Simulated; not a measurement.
A series of calculations on HfZn2

**1. Relaxation**

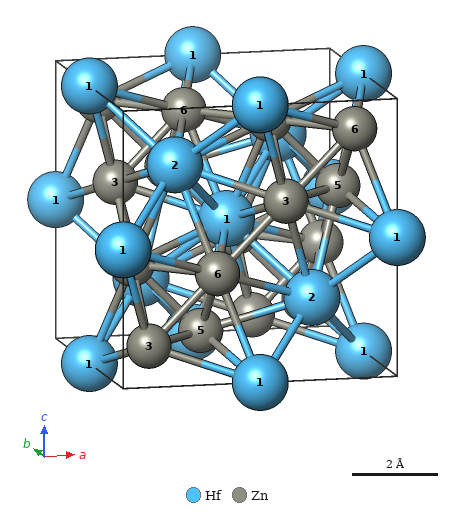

This is the input geometry for a relaxation of solid HfZn2 (set up in Fd-3m). Style: ball-and-stick. Shown: the conventional cell (4 times the calculation's cell), slightly off an axis. Lengths and directions refer to the drawn axes.

Case: relaxed at 60 GPa.

These are results of DFT r2SCAN, scalar-relativistic, plane waves, PAW, not measurements.

Input file:
```yaml
crystal:
  lattice:
    - [0.0, 3.348681702, 3.348681702]
    - [3.348681702, 0.0, 3.348681702]
    - [3.348681702, 3.348681702, 0.0]
  atoms:
    - { symbol: Hf, position: [0.5, 0.5, 0.5] }
    - { symbol: Hf, position: [0.75, 0.75, 0.75] }
    - { symbol: Zn, position: [0.125, 0.125, 0.125] }
    - { symbol: Zn, position: [0.625, 0.125, 0.125] }
    - { symbol: Zn, position: [0.125, 0.125, 0.625] }
    - { symbol: Zn, position: [0.125, 0.625, 0.125] }
basis:
  ecutwfc: 500
kpoints:
  mp_grid: { grid: [10, 10, 10] }
hamiltonian:
  xc: r2scan
scf:
  occupations: { method: gaussian, width: 0.1 }
output:
  forces: true
  stress: true
  eigenvalues: true
relax:
  adjacent_minimum: "off"
  f_tol: 0.008
  max_steps: 50
  cell: { stress_tol: 0.08, p_target: 60.0 }
```

Command:
```bash
dft run input.yaml --threads 1 --pin off --max-ram 2560MiB --backend cpu --events-out ev --progress --plain --runs-dir out
```

> What does the optimiser find from here?

The energy rises by 102 meV per atom in 3 accepted moves (4 points after the start). With the target pressure of 60 GPa, the enthalpy E + pV changes by −7.3 meV per atom. All forces vanish by symmetry, so only the cell relaxes. The pressure goes from 52.16 to 59.99 GPa. The SCF was repeated once at an unchanged geometry on a basis and grid sized afresh for the cell, which shifted the energy by 0.1 meV per atom at most. No atom moves by more than 0.005 Å relative to the cell. The volume changes by −2.3 %, with a = b = c 6.697 → 6.645 Å (−0.8 %). Near-neighbour distances that change, for instance: Hf1–Hf2 2.900 → 2.877 Å, Hf1–Zn3 2.777 → 2.755 Å, Zn3–Zn4 2.368 → 2.349 Å. The space group stays Fd-3m (No. 227).

**2. Relaxation**

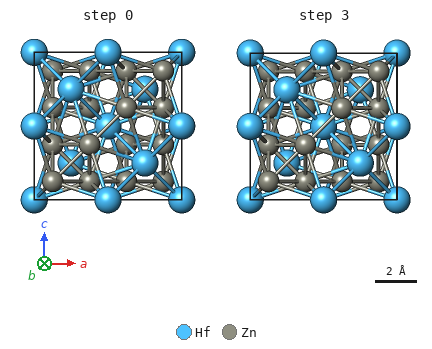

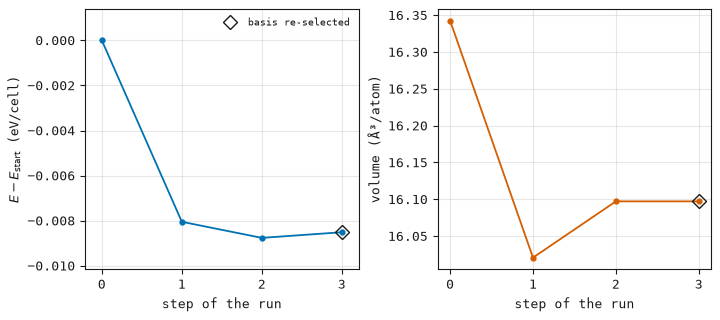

First and last geometry of a relaxation of a crystal of HfZn$_{2}$ (set up in Fd-3m), with the history of the run. The picture is a ball-and-stick view of the conventional cell (4 times the calculation's cell), seen along the b axis. Lengths and directions refer to the drawn axes.

Level of theory: DFT r2SCAN, scalar-relativistic, plane waves, PAW.

Input
```yaml
crystal:
  lattice:
    - [0.0, 3.66, 3.66]
    - [3.66, 0.0, 3.66]
    - [3.66, 3.66, 0.0]
  atoms:
    - { symbol: Hf, position: [0.5, 0.5, 0.5] }
    - { symbol: Hf, position: [0.75, 0.75, 0.75] }
    - { symbol: Zn, position: [0.125, 0.125, 0.125] }
    - { symbol: Zn, position: [0.625, 0.125, 0.125] }
    - { symbol: Zn, position: [0.125, 0.125, 0.625] }
    - { symbol: Zn, position: [0.125, 0.625, 0.125] }
basis:
  ecutwfc: 500
kpoints:
  mp_grid: { grid: [8, 8, 8] }
hamiltonian:
  xc: r2scan
scf:
  occupations: { method: gaussian, width: 0.1 }
output:
  forces: true
  stress: true
  eigenvalues: true
relax:
  adjacent_minimum: "off"
  f_tol: 0.005
  max_steps: 80
  cell: { stress_tol: 0.05 }
```

Run as
```bash
dft run input.yaml --threads 1 --pin off --max-ram 2560MiB --backend cpu --events-out ev --progress --plain --runs-dir out
```

### Read the history and describe the run.

It converged. After 2 accepted moves (3 points after the start) the energy has fallen by 8.5 meV per cell of the calculation. All forces vanish by symmetry, so only the cell relaxes. Pressure: −1.81 GPa at the start and −0.02 GPa at the end. The SCF was repeated once at an unchanged geometry on a basis and grid sized afresh for the cell, which shifted the energy by 0.2 meV per cell of the calculation at most. No atom moves by more than 0.005 Å relative to the cell. The volume changes by −1.5 %, with a = b = c 7.320 → 7.283 Å (−0.5 %). Among the contacts that change: Hf1–Hf2 3.170 → 3.154 Å, Hf1–Zn3 3.035 → 3.019 Å, Zn3–Zn4 2.588 → 2.575 Å. The space group stays Fd-3m (No. 227). The run took 120 s on 1 thread of Arm Neoverse V1 (shared host), peak memory 0.73 GiB.

```csv
step,"E − E(0), meV/atom","pressure, GPa","volume, Å³/atom",note
0,0.00,-1.81,16.343,
1,-1.34,0.57,16.021,
2,-1.46,-0.02,16.097,
3,-1.42,-0.02,16.097,"same geometry, new basis"
```

**3. A change**

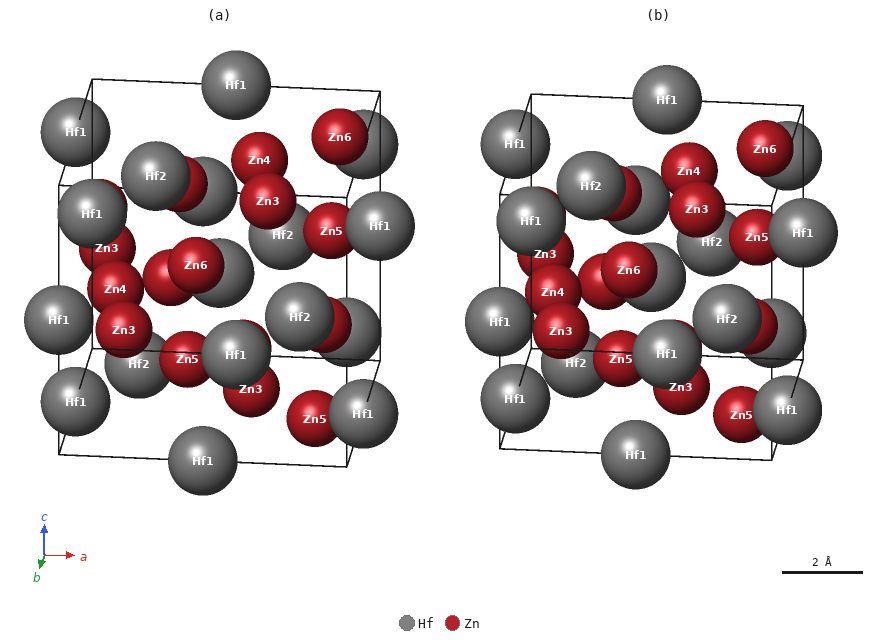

Left: crystalline HfZn₂ (set up in Fd-3m). Right: the same structure after one change, at the same scale. Style: spheres-only. Shown: the conventional cell (4 times the calculation's cell), from a free direction. Lengths and directions refer to the drawn axes.

Method: DFT r2SCAN, scalar-relativistic, plane waves, PAW. Set-up: plane-wave cutoff 500 eV; occupations gaussian; smearing width 0.1 eV; no spin polarisation. The k-mesh is chosen for each cell (8×8×8, 10×10×10).

The crystal is put under a hydrostatic pressure of 30 GPa. Cell and atoms are relaxed at that pressure.

And its effect?

Answer. Energy change: +202 meV per atom. (The two runs use different k-meshes.) The pressure goes from 0.0 to 30.0 GPa. The volume changes by −15.8 %, with a = b = c 7.283 → 6.878 Å (−5.6 %). No atom moves by more than 0.005 Å relative to the cell. Among the bonded contacts that change: Hf–Hf 3.154 → 2.978 Å, Hf–Zn 3.019 → 2.852 Å, Zn–Zn 2.575 → 2.432 Å. The space group stays Fd-3m (No. 227).

**4. Series**

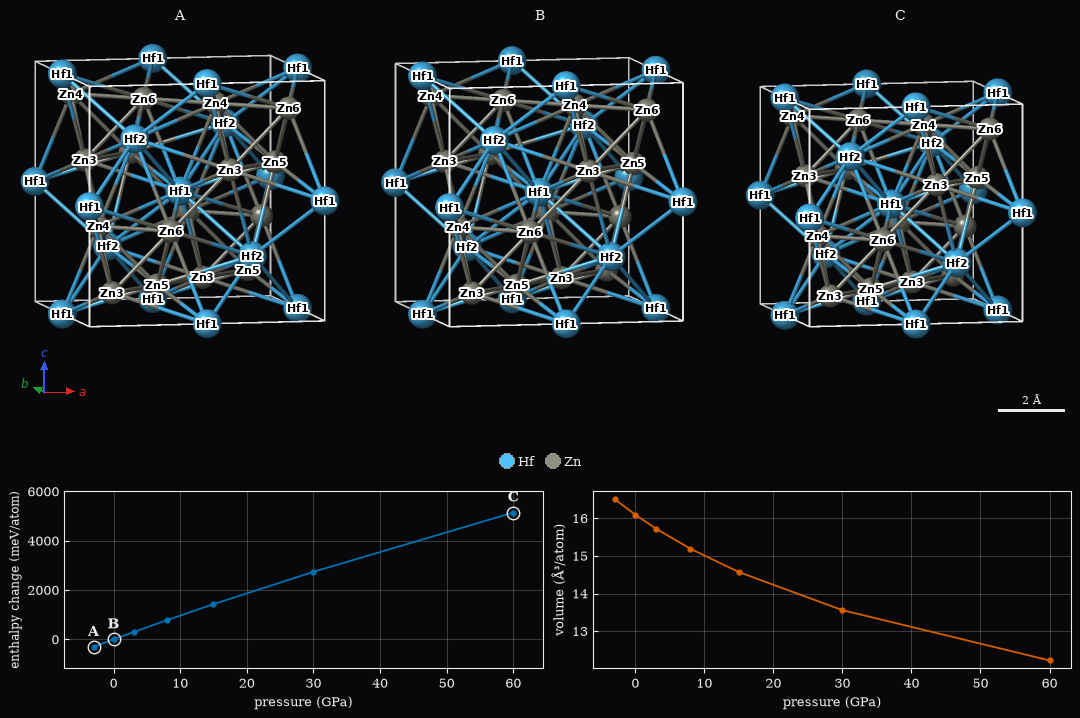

Members of a series of calculations on a crystal of HfZn$_{2}$ (set up in Fd-3m), marked on the first curve. Style: ball-and-stick. Shown: the conventional cell (4 times the calculation's cell), slightly off an axis. Lengths and directions refer to the drawn axes.

All numbers below come from DFT r2SCAN, scalar-relativistic, plane waves, PAW. Set-up: plane-wave cutoff 500 eV; occupations gaussian; smearing width 0.1 eV; no spin polarisation. The k-mesh is chosen for each cell (8×8×8, 10×10×10).

How does the crystal respond to pressure?

Answer. The structure is relaxed at several pressures. A (pressure −3.0 GPa): enthalpy change −305 meV/atom, volume 16.51 Å³ per atom. B (pressure 0.0 GPa): enthalpy change 0.0 meV/atom, volume 16.10 Å³ per atom. C (pressure 60.0 GPa): enthalpy change 5145 meV/atom, volume 12.22 Å³ per atom. The rest compares A with C. The volume changes by −25.9 %, with a = b = c 7.345 → 6.645 Å (−9.5 %). Near-neighbour distances before and after: Hf–Hf 3.180 → 2.877 Å, Hf–Zn 3.045 → 2.755 Å, Zn–Zn 2.597 → 2.349 Å.
